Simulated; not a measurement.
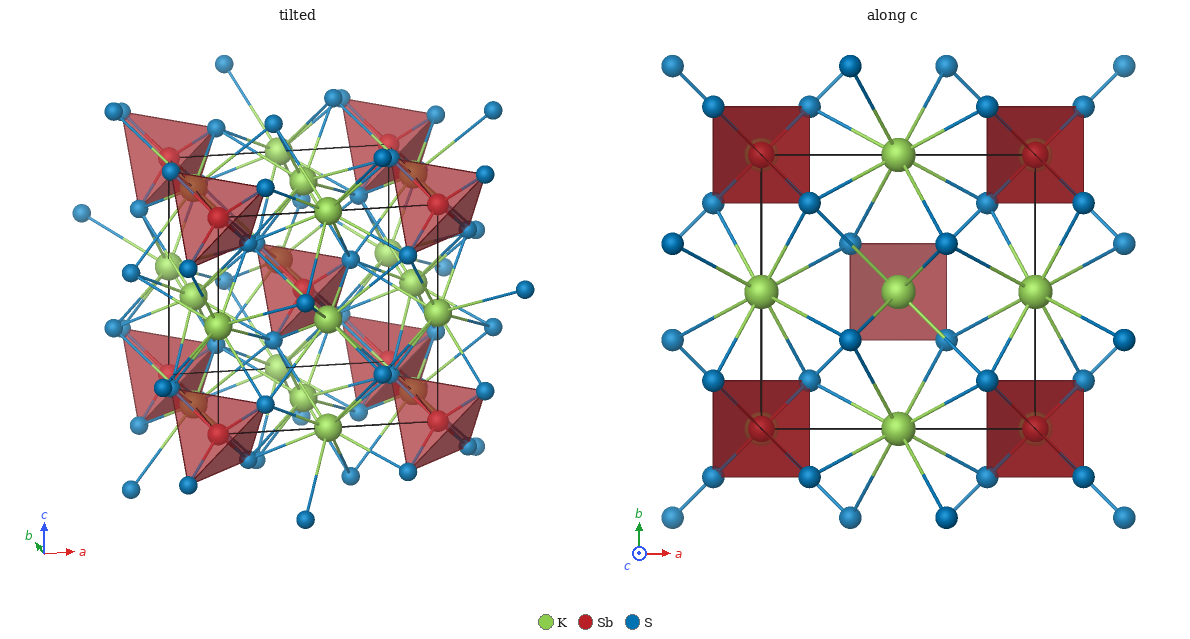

This polyhedral model is shown slightly off an axis and along the c axis. The frame is the conventional unit cell; atoms at its boundary are shown with their periodic copies. A few atoms beyond the faces are included.

K3SbS4, space group I-43m (No. 217), a = 7.749 Å, b = 7.749 Å, c = 7.749 Å, α = 90.00°, β = 90.00°, γ = 90.00°. Its origin is a structure listed in the Materials Project. Earlier steps of the study, as a rule a relaxation of our own, may have changed the cell and positions, so they can lie some per cent off the listed ones. It was run through an electronic-structure code as a DFT input.

This one geometry was computed with an electronic-structure code (DFT, plane waves, PAW) at five levels of theory: r2SCAN, HSE06, PBE with spin-orbit coupling, PBE0 and PBE. It was relaxed beforehand with r2SCAN.

**How does the band gap change with the level of theory?**

PBE with spin-orbit coupling: a gap of 2.23 eV, indirect; PBE: a gap of 2.24 eV, indirect; r2SCAN: a gap of 2.66 eV, indirect; HSE06: a gap of 3.36 eV, indirect; PBE0: a gap of 4.07 eV, indirect.

**Collect the results in a table.**

| level | cutoff (eV) | k-mesh of the run's cell | gap (eV) | pressure (GPa) |
| --- | --- | --- | --- | --- |
| r2SCAN | 500 | 6×6×6 | 2.66 | 0.0 |
| HSE06 | 420 | 4×4×4 | 3.36 | 0.1 |
| PBE with spin-orbit coupling | 420 | 6×6×6 | 2.23 | 1.2 |
| PBE0 | 420 | 4×4×4 | 4.07 | 0.0 |
| PBE | 420 | 6×6×6 | 2.24 | 1.2 |

Gaps are taken on the k-mesh, the band path or extra points of each run.

Cost: 5 timed runs behind this (inputs of 8 atoms) took 9.6 to 94 s of wall time each (median 40 s), on 4 threads of Arm Neoverse V1. For example: r2SCAN single point, 9.6 s; PBE band structure, 10 s; HSE06 single point, 94 s; PBE0 single point, 94 s. The times give a sense of scale, and aren't a controlled comparison. The hosts were shared, and the program was a development build.
